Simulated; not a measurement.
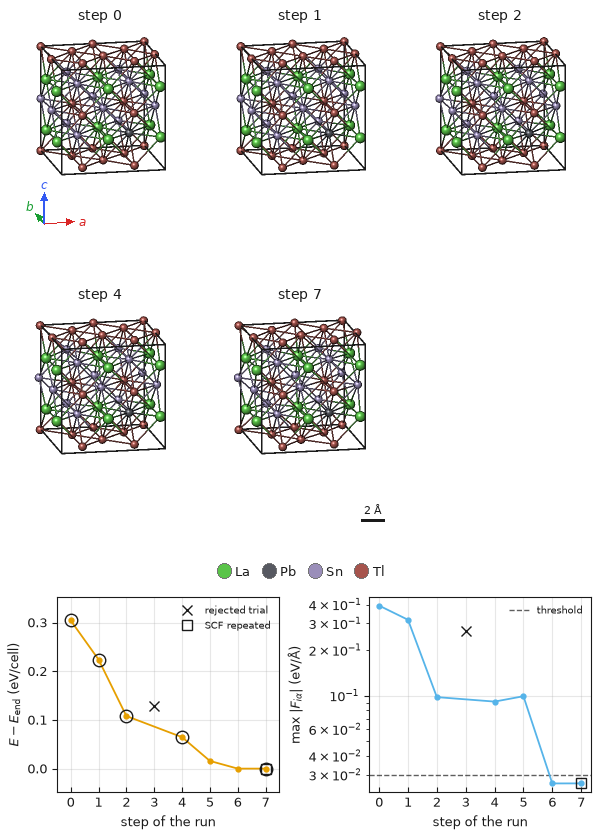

Frames of a relaxation of a defect cell of composition La₈Tl₁₂Sn₁₁Pb, marked on the history of the run. Style: ball-and-stick. Shown: the cell of the calculation (origin shifted), slightly off an axis.

Atoms near the defect were shaken at random by about 0.03 Å in each direction, so part of the fall in energy undoes that.

Level of theory: DFT PBEsol, scalar-relativistic, plane waves, PAW.

Input file:
```yaml
crystal:
  lattice:
    - [9.4773172388, 0.0, 0.0]
    - [0.0, 9.4931536167, 0.0]
    - [0.0, 0.0, 9.6201415464]
  atoms:
    - { symbol: La, position: [0.0015995746, 0.5050343608, 0.2611046103] }
    - { symbol: La, position: [0.0008772569, 0.0036796791, 0.2570862207] }
    - { symbol: La, position: [0.5029002678, 0.5018392751, 0.2571950039] }
    - { symbol: La, position: [0.5058138481, -0.000847255, 0.2584405624] }
    - { symbol: La, position: [0.0, 0.0, 0.7426545223] }
    - { symbol: La, position: [0.0, 0.5, 0.7426545223] }
    - { symbol: La, position: [0.5, 0.0, 0.7426545223] }
    - { symbol: La, position: [0.5, 0.5, 0.7426545223] }
    - { symbol: Pb, position: [0.2504379559, 0.2432880359, 0.2540421934] }
    - { symbol: Sn, position: [0.25, 0.75, 0.254149697] }
    - { symbol: Sn, position: [0.75, 0.25, 0.254149697] }
    - { symbol: Sn, position: [0.75, 0.75, 0.254149697] }
    - { symbol: Sn, position: [0.25, 0.25, 0.745850303] }
    - { symbol: Sn, position: [0.25, 0.75, 0.745850303] }
    - { symbol: Sn, position: [0.75, 0.25, 0.745850303] }
    - { symbol: Sn, position: [0.75, 0.75, 0.745850303] }
    - { symbol: Sn, position: [0.5030469632, 0.2493551094, 0.5043191471] }
    - { symbol: Sn, position: [0.5, 0.75, 0.5] }
    - { symbol: Sn, position: [0.0016891491, 0.2578760318, 0.5018692203] }
    - { symbol: Sn, position: [0.0, 0.75, 0.5] }
    - { symbol: Tl, position: [0.4976145349, 0.2475661781, -0.0057169229] }
    - { symbol: Tl, position: [0.5, 0.75, 0.0] }
    - { symbol: Tl, position: [0.0006796015, 0.2505470723, 0.0029933198] }
    - { symbol: Tl, position: [0.0, 0.75, 0.0] }
    - { symbol: Tl, position: [0.2490707532, 0.5037655386, 0.4984456084] }
    - { symbol: Tl, position: [0.2478801584, 0.0027486489, 0.4989354093] }
    - { symbol: Tl, position: [0.75, 0.5, 0.5] }
    - { symbol: Tl, position: [0.75, 0.0, 0.5] }
    - { symbol: Tl, position: [0.2522804259, -0.0003485239, -0.0019680821] }
    - { symbol: Tl, position: [0.2544866269, 0.4970156711, 9.78586e-05] }
    - { symbol: Tl, position: [0.75, 0.0, 0.0] }
    - { symbol: Tl, position: [0.75, 0.5, 0.0] }
basis:
  ecutwfc: 420
  xc_grid: 2
kpoints:
  mp_grid: { grid: [2, 2, 2], shift: [0.5, 0.5, 0.5] }
hamiltonian:
  xc: pbesol
scf:
  occupations: { method: gaussian, width: 0.05 }
output:
  forces: true
  stress: false
  eigenvalues: true
  write_density: true
  write_potential: true
  elf: true
  volumetric_format: npy
relax:
  adjacent_minimum: "off"
  f_tol: 0.03
  max_steps: 40
```

Launched with:
```bash
dft run input.yaml --threads 8 --pin off --max-ram 14336MiB --backend cpu --events-out ev --progress --plain --runs-dir out
```

Question: What happens along the run?

Answer: The energy falls by 0.304 eV per cell of the calculation in 5 accepted moves (7 points after the start). The largest force component goes from 0.39 to 0.026 eV/Å. The line search rejected the trial step at point 3 of the run, counted from 0. 1 step only repeated the SCF at the same geometry. The atom that moves furthest is Sn19 (0.28 Å along [−3 −1 0]). By element the largest moves are Sn 0.28 Å, Tl 0.23 Å, Pb 0.11 Å, La 0.07 Å. The cell stays as it was. Among the contacts that change: Sn12–Sn18 3.348 → 3.629 Å, Sn13–Sn19 3.325 → 3.603 Å, Sn13–Sn17 3.339 → 3.604 Å, Pb9–Sn19 3.356 → 3.595 Å. From step 0 to 1: La and Pb atoms move most (0.13 Å), energy −80.2 meV per cell of the calculation. From step 1 to 2: Sn atoms move most (0.12 Å), energy −0.116 eV per cell of the calculation. From step 2 to 4: Sn19 moves most (0.07 Å), energy −43.4 meV per cell of the calculation. From step 4 to 7: Tl atoms move most (0.13 Å), energy −64.6 meV per cell of the calculation.

Run time: the PBEsol relaxation behind this (32 atoms in its input) took 98 s of wall time on 8 threads of Intel Xeon 6975P-C (Granite Rapids), with a peak memory of 4.1 GiB. The host was shared, so the time is rough. The program was a development build.
